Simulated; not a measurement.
**Phonon calculation of ZrO₂ (part 1 of 2)**

ZrO₂ (Pca2₁, 12 atoms in the cell), computed with DFT, PBEsol, plane waves, PAW, no spin polarisation.

The structure derives from an entry of the Crystallography Open Database. The geometry comes from this level: PBEsol.

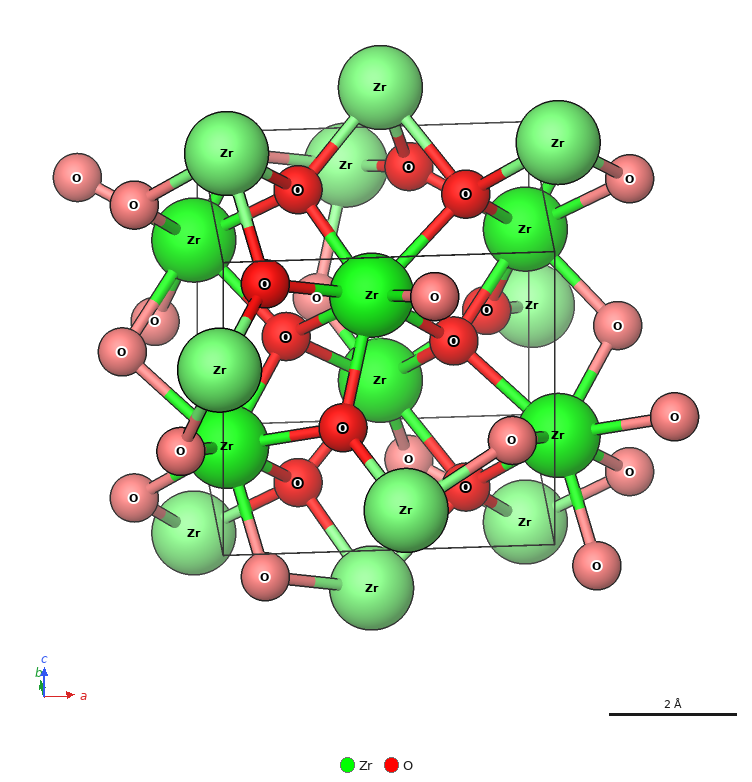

*The structure (ball-and-stick view of the cell of the calculation, seen at an oblique angle; neighbours outside the cell are drawn fainter).*

Near neighbours in the crystal (not all of them lie inside the picture): Zr has 7 O at 2.03 to 2.25 Å; O has 3 Zr at 2.03 to 2.15 Å; O has 4 Zr at 2.13 to 2.25 Å.

## The input
```yaml
crystal:
  lattice:
    - [5.2567061615, 0.0, 0.0]
    - [0.0, 5.0500904179, 0.0]
    - [0.0, 0.0, 5.0704975641]
  atoms:
    - { symbol: Zr, position: [0.9686426083, 0.7327820911, 0.7526822153] }
    - { symbol: Zr, position: [0.0313573917, 0.2672179089, 0.2526822153] }
    - { symbol: Zr, position: [0.4686426083, 0.2672179089, 0.7526822153] }
    - { symbol: Zr, position: [0.5313573917, 0.7327820911, 0.2526822153] }
    - { symbol: O, position: [0.6328452397, 0.9299621916, 0.891329788] }
    - { symbol: O, position: [0.3671547603, 0.0700378084, 0.391329788] }
    - { symbol: O, position: [0.1328452397, 0.0700378084, 0.891329788] }
    - { symbol: O, position: [0.8671547603, 0.9299621916, 0.391329788] }
    - { symbol: O, position: [0.7679539324, 0.4618159384, -1.20034e-05] }
    - { symbol: O, position: [0.2320460676, 0.5381840616, 0.4999879966] }
    - { symbol: O, position: [0.2679539324, 0.5381840616, -1.20034e-05] }
    - { symbol: O, position: [0.7320460676, 0.4618159384, 0.4999879966] }
kpoints:
  mp_grid: { grid: [4, 4, 4] }
hamiltonian:
  xc: pbesol
scf:
  occupations: { method: fixed }
phonons:
  method: dfpt
  dielectric: true
  qpoints: [[0, 0, 0]]
  rigid_motions: translations
```

Hardware: 4 threads of Arm Neoverse V1, 24 GiB of memory available, shared host.

Command:
```bash
dft run input.yaml --threads 4 --pin off --max-ram 7372MiB --backend cpu --events-out ev --progress --plain --runs-dir out
```

## Output
```
Engine: dft, aarch64-unknown-linux-gnu
Pseudopotentials: kind: paw
Pseudopotential: Zr, paw, valence charge 12, recommended cutoff 420 eV (normal), Zr.paw
Pseudopotential: O, paw, valence charge 6, recommended cutoff 420 eV (normal), O.paw
Functional definition: PBEsol
  exchange = pbesol_x
  correlation = pbesol_c
Crystal: 12 atoms, lattice volume = 134.606 Å³
Basis set: ecut = 420 eV, 2613 PW (Γ), exchange–correlation on 72×72×72 points (8 copies of the dense FFT grid, shifted against one another)
Bands: 60, of which v1, the nominal top of the filled ones, is band 48 counted from 1 (47 counted from 0)
Symmetry: 4 space group operations
k-points: 36 of 64 (irreducible under 1 space group operation, time reversal used)
Non-local potential: Zr, projectors of the file, l = 0: 3, l = 1: 2, l = 2: 2, l = 3: 2
Non-local potential: O, projectors of the file, l = 0: 2, l = 1: 2, l = 2: 1
PAW form: soft (Blöchl's): semilocal exchange-correlation on the pseudo side does not see the compensation charge
PAW frozen core: Zr, regenerated for the run's functional, and the local potential with it (the file was generated under x = pbe(κ = 0.804, μ = 0.2195149727645171), c = pbe(β = 0.06672455060314922))
PAW frozen core: O, regenerated for the run's functional, and the local potential with it (the file was generated under x = pbe(κ = 0.804, μ = 0.2195149727645171), c = pbe(β = 0.06672455060314922))
PAW one-centre angular grid: Zr, 590 points (default); XC on 64 Gauss nodes
PAW one-centre angular grid: O, 110 points (default); XC on 64 Gauss nodes
Initial density: superposition of atomic densities (neutral atoms: chi_scale 0, normalization atom), corrected by the library's trained network
Initial wavefunctions: pseudopotential atomic-orbital guess
Functional: x = pbesol(κ = 0.804, μ = 0.12345679012345678), c = pbesol(β = 0.046)
SCF iter   1: F=—  HF=-21022.966891 eV  |F-HF|=—  |Δ(HF+E_count)|=         —  Δρ=1.83e-2  dr2=3.69e-1  ethr=1.77e-3  ⟨swp⟩=3.4  Hψ=7179  notcnv=0  defer=336
preconditioner: auto → Resta (q_TF=auto, 2.579 Å⁻¹)  ε∞=4.3  [insulator: Δε(μ)=3.699 eV  Ē_g=16.585 eV  n_scr=32 (ndim 8)  ℏωp=30.0 eV  f_vac=0.001  ε∞_Penn≈4.3]
SCF iter   2: F=—  HF=-21022.880880 eV  |F-HF|=—  |Δ(HF+E_count)|=   8.60e-2  Δρ=4.74e-3  dr2=1.89e-2  ethr=3.85e-4  ⟨swp⟩=2.0  Hψ=3692  notcnv=0  defer=344
SCF iter   3: F=—  HF=-21022.877265 eV  |F-HF|=—  |Δ(HF+E_count)|=   3.62e-3  Δρ=1.80e-3  dr2=2.93e-3  ethr=1.97e-5  ⟨swp⟩=2.0  Hψ=3193  notcnv=0  defer=356
SCF iter   4: F=—  HF=-21022.877162 eV  |F-HF|=—  |Δ(HF+E_count)|=   1.03e-4  Δρ=3.18e-4  dr2=1.17e-4  ethr=3.05e-6  ⟨swp⟩=2.0  Hψ=3331  notcnv=0  defer=356
SCF iter   5: F=—  HF=-21022.877185 eV  |F-HF|=—  |Δ(HF+E_count)|=   2.30e-5  Δρ=2.55e-4  dr2=7.94e-5  ethr=1.22e-7  ⟨swp⟩=2.0  Hψ=3089  notcnv=0  defer=193
SCF iter   6: F=—  HF=-21022.877171 eV  |F-HF|=—  |Δ(HF+E_count)|=   1.39e-5  Δρ=3.64e-5  dr2=1.29e-6  ethr=8.27e-8  ⟨swp⟩=2.0  Hψ=2835  notcnv=0  defer=193
SCF iter   7: F=—  HF=-21022.877168 eV  |F-HF|=—  |Δ(HF+E_count)|=   2.98e-6  Δρ=8.17e-6  dr2=8.42e-8  ethr=1.34e-9  ⟨swp⟩=2.0  Hψ=3014  notcnv=0  defer=193
SCF iter   8: F=—  HF=-21022.877168 eV  |F-HF|=—  |Δ(HF+E_count)|=   7.72e-8  Δρ=1.56e-6  dr2=3.06e-9  ethr=8.77e-11  ⟨swp⟩=2.0  Hψ=2863  notcnv=0  defer=193
SCF iter   9: F=-21022.877168 eV  HF=-21022.877168 eV  |F-HF|=2.18e-11  |Δ(HF+E_count)|=   2.36e-9  Δρ=2.53e-7  dr2=6.99e-11  ethr=1.00e-12  ⟨swp⟩=12.6  Hψ=13709  notcnv=0
SCF 1 converged in 9 iterations: F = -21022.877168 eV  dr2 = 6.99e-11
  greatest PAW one-centre occupation: 0.996 electrons in one spin orbital (limit 2), on the Zr atom at site 0 (counted from 0), in its partial waves of l = 0
DFPT response loops at Γ: preconditioner auto → Resta (q_TF=auto, 2.579 Å⁻¹)  ε∞=3.9 (no band partly filled); β = 1.00, the filter's whole step (`scf.mixing.beta` (0.50) is not read by the response loops at its default; to damp them type it under 1.00, their step now; it binds the ground state too); Broyden in place of MSR1
── the response to a field inside a basis, on 4×4×4 k-points: an SCF that follows is theirs, and a resumed run solves both again ──
Bands: 49, of which v1, the nominal top of the filled ones, is band 48 counted from 1 (47 counted from 0)
k-points: 8 of 64 (time reversal used)
Initial density: handed on by an earlier stage of this run
Initial wavefunctions: pseudopotential atomic-orbital guess (no wavefunctions were taken with the density)
Eigensolver: Dense (8 Hₖ)
SCF iter   1: F=—  HF=-21022.730852 eV  |F-HF|=—  |Δ(HF+E_count)|=         —  Δρ=7.26e-4  dr2=1.67e-4  ethr=1.00e-1
preconditioner: auto → Resta (q_TF=auto, 2.579 Å⁻¹)  ε∞=4.8  [insulator: Δε(μ)=4.012 eV  Ē_g=15.371 eV  n_scr=32 (ndim 8)  ℏωp=30.0 eV  f_vac=0.000  ε∞_Penn≈4.8]
SCF iter   2: F=—  HF=-21022.730886 eV  |F-HF|=—  |Δ(HF+E_count)|=   3.37e-5  Δρ=3.32e-4  dr2=5.22e-5  ethr=1.74e-7
SCF iter   3: F=—  HF=-21022.730901 eV  |F-HF|=—  |Δ(HF+E_count)|=   1.52e-5  Δρ=1.64e-4  dr2=1.02e-5  ethr=5.43e-8
SCF iter   4: F=—  HF=-21022.730906 eV  |F-HF|=—  |Δ(HF+E_count)|=   4.84e-6  Δρ=1.25e-5  dr2=1.92e-7  ethr=1.06e-8
SCF iter   5: F=-21022.730906 eV  HF=-21022.730906 eV  |F-HF|=6.33e-8  |Δ(HF+E_count)|=   7.18e-8  Δρ=8.43e-6  dr2=8.37e-8  ethr=2.00e-10
SCF 1 converged in 5 iterations: F = -21022.730906 eV  dr2 = 8.37e-8
  greatest PAW one-centre occupation: 0.996 electrons in one spin orbital (limit 2), on the Zr atom at site 3 (counted from 0), in its partial waves of l = 0
DFPT response loops at Γ: mixed as the last ones told, above
SCF converged after 9 iterations
Free energy (F): -21022.877168 eV
Harris-Foulkes:  -21022.877168 eV  (|F-HF|=2.18e-11)
Internal energy: -21022.877168 eV  (E = F + TS)
E sigma→0 (E₀):  -21022.877168 eV
Fermi energy:    11.195452 eV
--- Per-component energies (eV) ---
  E_band       = -297.611563
  E_kinetic    = 2746.216899
  E_local      = -4701.681902  (includes V_loc(G=0)·N_el)
  E_nonlocal   = 694.990452
  E_hartree    = 1544.912992
  E_xc         = -1234.188665
  E_vxc        = -1521.831491  (∫ρ·V_xc dr)
  E_paw        = -12814.334030  (= ΣΔE_a)
  E_vpaw       = -605.151491  (= ΣTr[D̂ρ^β])
  E_aug_tail   = 0.019849  (compensation charges beyond the density's cutoff)
  E_ewald      = -7259.757947
  E_core_change = 0.945185  (= ΣΔE_core)
  E_smearing   = -0.000000  (= −TS)
  E_closure    = 0.000000  (closes the sum)
  Σ components = -21022.877168   (vs F -21022.877168, Δ=0.00e0)
--- Band table (eV; the first three rows and the last of 36) ---
  k-point 0: bands = ["-36.2156", "-36.1499", "-36.1487", "-36.1447", "-14.9028", "-14.8998", "-14.8802", "-14.4514", "-14.3621", "-14.3432", "-14.3388", "-14.3014", "-14.2801", "-14.1539", "-14.1269", "-14.1142", "-6.4973", "-5.3666", "-5.2039", "-5.1765", "-4.4452", "-4.4216", "-4.3421", "-4.1393", "5.8939", "6.0363", "6.1392", "6.5429", "6.7514", "6.7823", "8.1729", "8.2087", "8.2552", "8.3792", "8.7352", "8.8740", "9.1157", "9.2230", "9.3042", "9.6578", "9.7141", "10.0124", "10.1501", "10.2690", "10.4158", "10.9447", "11.0852", "11.1955", "15.5896", "15.6224", "15.8222", "16.1477", "16.1848", "16.4946", "16.6382", "16.9604", "17.1720", "17.4034", "17.7020", "17.7587"]
  k-point 1: bands = ["-36.2052", "-36.1551", "-36.1497", "-36.1489", "-14.8316", "-14.8293", "-14.8132", "-14.5305", "-14.4152", "-14.3506", "-14.3473", "-14.3122", "-14.2471", "-14.2048", "-14.1789", "-14.1513", "-6.2193", "-5.3275", "-5.2126", "-5.1468", "-4.6015", "-4.4294", "-4.3587", "-4.2575", "6.0401", "6.1681", "6.4785", "6.6807", "6.8976", "7.3017", "7.7854", "7.7986", "8.1009", "8.3906", "8.4250", "8.9448", "9.0009", "9.0440", "9.1707", "9.5670", "9.7187", "9.8910", "10.1323", "10.3431", "10.4529", "10.8864", "10.9968", "11.0553", "15.2979", "15.6387", "15.7254", "16.0204", "16.4037", "16.6129", "16.6422", "16.6823", "17.4757", "17.7713", "17.8124", "17.8238"]
  k-point 2: bands = ["-36.1802", "-36.1802", "-36.1492", "-36.1492", "-14.6946", "-14.6946", "-14.6870", "-14.6870", "-14.4968", "-14.4968", "-14.3275", "-14.3275", "-14.2261", "-14.2261", "-14.2021", "-14.2021", "-5.5769", "-5.5769", "-5.2541", "-5.2541", "-4.5309", "-4.5309", "-4.3952", "-4.3952", "6.3043", "6.3043", "7.1716", "7.1716", "7.1838", "7.1838", "7.5514", "7.5514", "7.7945", "7.7945", "8.7331", "8.7331", "8.7458", "8.7458", "9.2344", "9.2344", "9.5668", "9.5668", "10.3402", "10.3402", "10.8419", "10.8419", "10.9278", "10.9278", "15.2203", "15.2203", "15.7668", "15.7668", "16.6869", "16.6869", "16.7072", "16.7072", "17.7817", "17.7817", "17.8633", "17.8633"]
```

Cost: the PBEsol phonon run behind this took 3.5 min of wall time on 4 threads of Arm Neoverse V1. The machine was shared, so the time is rough. The program was a development build.
